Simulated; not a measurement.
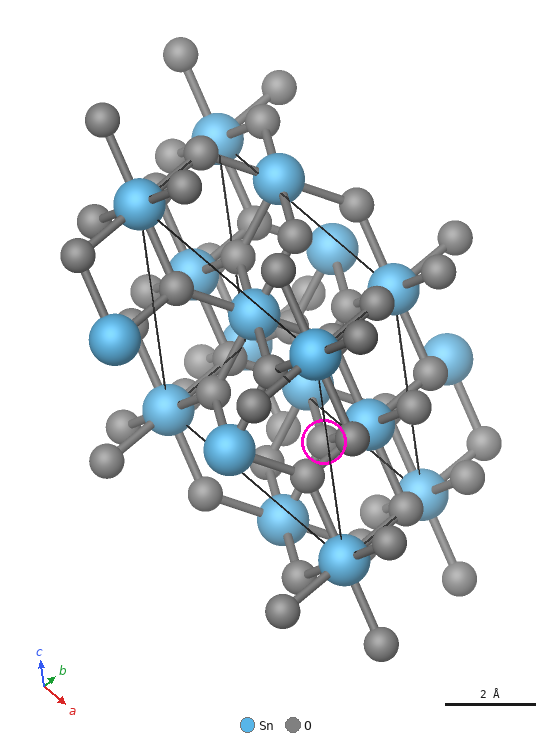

A ball-and-stick rendering, viewed slightly off an axis. The lines enclose the unit cell; boundary atoms appear with their images. Atoms just outside the outline that bond to atoms inside are added.

Edges and angles: a = 5.64 Å, b = 5.64 Å, c = 5.71 Å, α = 111.45°, β = 108.26°, γ = 108.26°.

The composition is SnO2.

> How many neighbours does Sn have, and of what kind?

Each Sn has six O in a distorted octahedral arrangement at about 2.0 Å.

> One atom is circled. What is it, and what surrounds it?

It is an oxygen atom, bonded to three Sn at about 2.0 Å.

> How far does the bonding extend?

The bonds build a three-dimensional framework.

> Identify the parent structure behind the distortion.

Strictly the space group is C2/m (No. 12, within 0.01 Å). It is a distorted form of a primitive tetragonal structure, space group P4_2/mnm (No. 136) within 0.25 Å: rutile.

It goes back to a structure listed in the Materials Project. It was relaxed with DFT LDA, scalar-relativistic, plane waves, PAW under a constraint or pressure on the cell, so some stress remains.

The LDA cell relaxation behind this (12 atoms in its input) took 2.6 min of wall time on 2 threads of Arm Neoverse V1, with a peak memory of 0.71 GiB. The command was `dft run input.yaml --threads 2 --pin off --max-ram 5120MiB --backend cpu --events-out ev --progress --plain --runs-dir out`. The host was shared with other jobs. The program was a development build.
